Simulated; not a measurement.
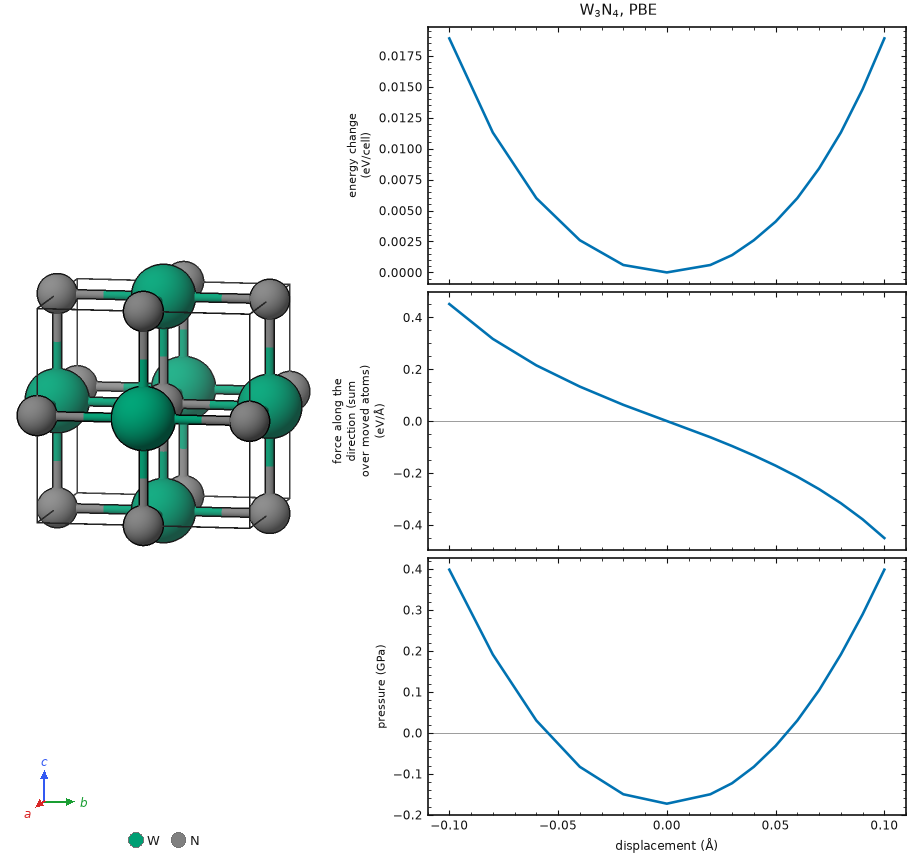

The figure shows the energy change, force along the direction (sum over moved atoms) and pressure against displacement for W₃N₄, space group Pm-3m (No. 221). The cell is drawn beside the plot.

Structure:
```
CELL_PARAMETERS angstrom
4.21614 0.00000 0.00000
0.00000 4.21614 0.00000
0.00000 0.00000 4.21614
ATOMIC_POSITIONS crystal
W 0.50000 0.50000 0.00000
W 0.00000 0.50000 0.50000
W 0.50000 0.00000 0.50000
N 0.50000 0.50000 0.50000
N 0.50000 0.00000 0.00000
N 0.00000 0.50000 0.00000
N 0.00000 0.00000 0.50000
```

How it was computed, with an electronic-structure code: one atom of a crystal moved along a line, all else fixed, by plane-wave density functional theory with PAW datasets, free energies less that of the undisturbed cell, pressure positive in compression; scalar-relativistic. Level: PBE, no spin polarisation.

- wave cutoff: 420 eV
- k mesh: 10×10×10
- occupations: Gaussian
- smearing width: 0.15 eV
- k shift: (0, 0, 0) (mesh steps)
- start: relaxed
- moved atom: 4
- direction: (0, 0, 1) (Cartesian unit vector)

The points at displacement −0.08, −0.04, 0.02, 0.06 and 0.1 follow from computed ones by symmetry.

Question: Is the starting structure at a minimum along this coordinate?

Answer: Yes: the energy rises on both sides of the starting structure, which is therefore a minimum along this path.

Question: How does the force along the direction (sum over moved atoms) vary with displacement?

Answer: It falls from 0.4515 eV/Å at displacement −0.10 Å to −0.4515 eV/Å at 0.10 Å, and changes sign near 0.00 Å.

The computed values:

| displacement (Å) | energy change (eV/cell) | force along the direction (sum over moved atoms) (eV/Å) | pressure (GPa) |
| --- | --- | --- | --- |
| −0.10 | 0.0189 | 0.4515 | 0.398 |
| −0.08 | 0.0113 | 0.3170 | 0.191 |
| −0.06 | 0.0060 | 0.2149 | 0.030 |
| −0.04 | 0.0026 | 0.1329 | −0.083 |
| −0.02 | 0.0006 | 0.0625 | −0.150 |
| 0.00 | 0.0000 | 0.0000 | −0.173 |
| 0.02 | 0.0006 | −0.0625 | −0.150 |
| 0.03 | 0.0014 | −0.0965 | −0.123 |
| 0.04 | 0.0026 | −0.1329 | −0.083 |
| 0.05 | 0.0041 | −0.1721 | −0.032 |
| 0.06 | 0.0060 | −0.2149 | 0.030 |
| 0.07 | 0.0084 | −0.2628 | 0.104 |
| 0.08 | 0.0113 | −0.3170 | 0.191 |
| 0.09 | 0.0148 | −0.3792 | 0.289 |
| 0.10 | 0.0189 | −0.4515 | 0.398 |

Time and hardware: 10 of the runs behind this (PBE single point; inputs of 7 atoms) took 6.6 to 9.8 s of wall time each (median 7.4 s), on 2 threads of Intel Xeon 6975P-C (Granite Rapids) or Intel Xeon at 2.5 GHz (Skylake/Cascade Lake). Launch command: `dft run input.yaml --threads 2 --pin off --max-ram 5120MiB --backend cpu --events-out ev --progress --plain --runs-dir out`. The hosts were shared, so the times are rough. The program was a development build.
